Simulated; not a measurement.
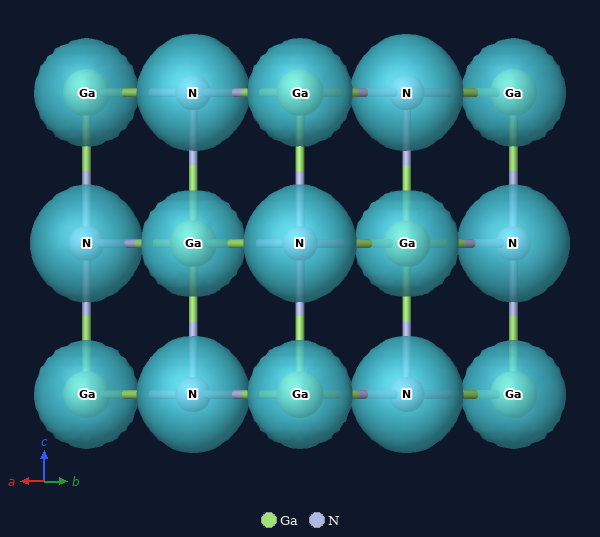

*GaN. Isosurface of the valence pseudo-density at 0.8 e/Å³ (cyan), seen along [110]. Sticks mark near contacts.*

Space group Fm-3m; a cell that goes back to a database of computed crystals (as listed there, or changed since), not necessarily the ambient phase; computed pressure about −10 GPa in this cell.

The calculation used Kohn-Sham DFT of a periodic cell, HSE06 form with a typed share of exact exchange, built-in PAW.

In a PAW calculation such maps are meaningful between the atoms, not at the nuclei.

**What does this surface tell about the bonding?**

At this value the density breaks into separate islands; it holds about 70 % of the electrons treated as valence (semicore included). It bridges none of the near contacts. It is pinched off along the shortest Ga–N (2.14 Å) contacts. On the grid the lowest density along these lines, outside the cores, is 0.48 e/Å³ (Ga–N, 2.14 Å).

A run of the calculation behind this (2 atoms in its input) took 10 s of wall time on 2 threads of Arm Neoverse V1, with a peak memory of 0.7 GiB. The host was shared, so the time is rough. The program was a development build.
